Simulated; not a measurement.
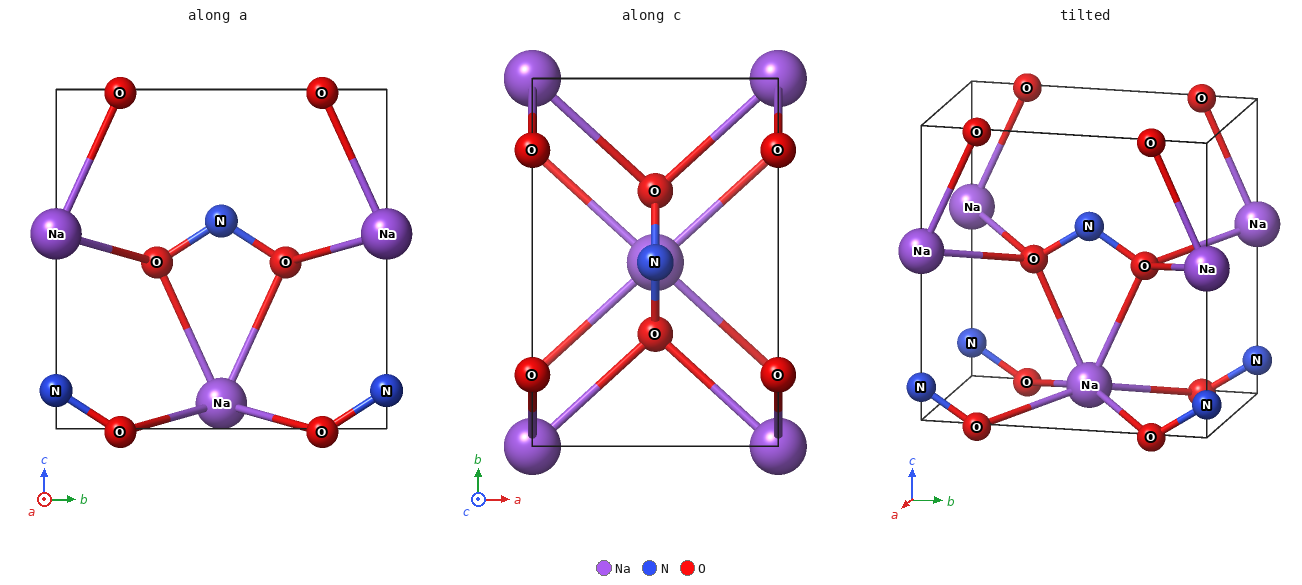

This ball-and-stick model is shown along the a axis, along the c axis and slightly off an axis. Atoms at the boundary of the conventional unit cell (the box) are drawn once for each face, edge or corner they touch.

Size of the cell: a = 3.66 Å, b = 5.47 Å, c = 5.62 Å, α = 90.00°, β = 90.00°, γ = 90.00°.

Bonding distances used: N–O up to 1.59 Å, Na–O up to 3.02 Å (cut-off distances).

Q: Determine the stoichiometry.

A: NaNO2. The cell holds 2 Na, 2 N, 4 O, counting shared atoms by their share.

Q: State the lattice type.

A: Body-centred orthorhombic.

Q: Name the space group.

A: Imm2 (No. 44), with Na on 2a, N on 2a and O on 4d.

Origin of the cell: a structure as deposited in the Crystallography Open Database. Earlier steps of the study may have refined or changed the cell and positions. The program was used for an electronic-structure calculation on it.

The run behind this (4 atoms in its input, 2 SCF iterations) took 43 s of wall time on one thread of Intel Xeon Platinum 8259CL (Skylake/Cascade Lake). The host was shared, so the time is rough. The program was a development build.
